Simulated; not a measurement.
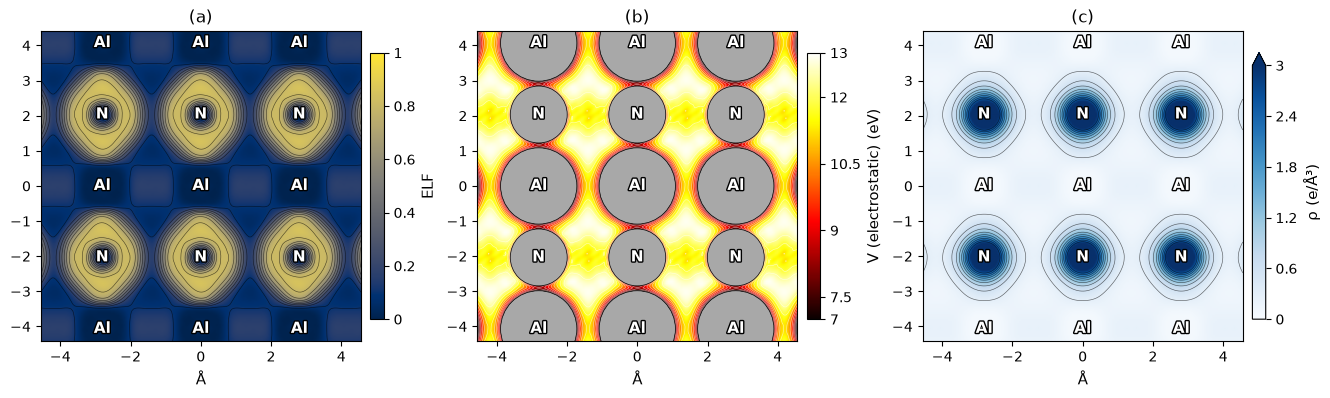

*AlN. (a) electron localisation function; (b) electrostatic potential (local pseudopotential plus Hartree) felt by an electron; (c) valence charge density (pseudo) on the (100) plane of the conventional cell. Grey discs cover the atomic cores in the potential map.*

Space group I4/mmm; a structure from a database of computed crystals, not necessarily the ambient phase; changed on purpose from its base cell (strain -0.025 along x and y, +0.000 along z, atoms carried along); computed pressure about 8 GPa in this cell.

Computed with DFT r2SCAN, scalar-relativistic, plane waves, PAW.

In a PAW calculation such maps are meaningful between the atoms, not at the nuclei.

Q: What does the map show?

A: The section cuts through Al and N sites. Al–N (2.03 Å): ρ is about 0.52 e/Å³ halfway; the ELF peaks at about 0.85 in the valence shell of N, 0.8 Å from its nucleus, and is about 0.80 at the midpoint. Between the atoms the lowest density in this plane is 0.12 e/Å³. Outside the cores the potential energy rises away from the atoms and is highest about 1.2 Å from the nearest atoms; its zero is arbitrary.

Q: Does the calculation make it a metal, or give it a gap?

A: It is gapped, with a Kohn–Sham gap of 5.6 eV at the computed k-points, an upper bound to the gap of this method.

Timing: a run of the r2SCAN single point behind this (2 atoms in its input) took 2.8 s (wall time) on one thread of Arm Neoverse V2, with a peak memory of 0.32 GiB. Command: `dft run input.yaml --threads 1 --pin off --max-ram 2560MiB --backend cpu --events-out ev --progress --plain --runs-dir out`. The host was shared with other jobs. The program was a development build.
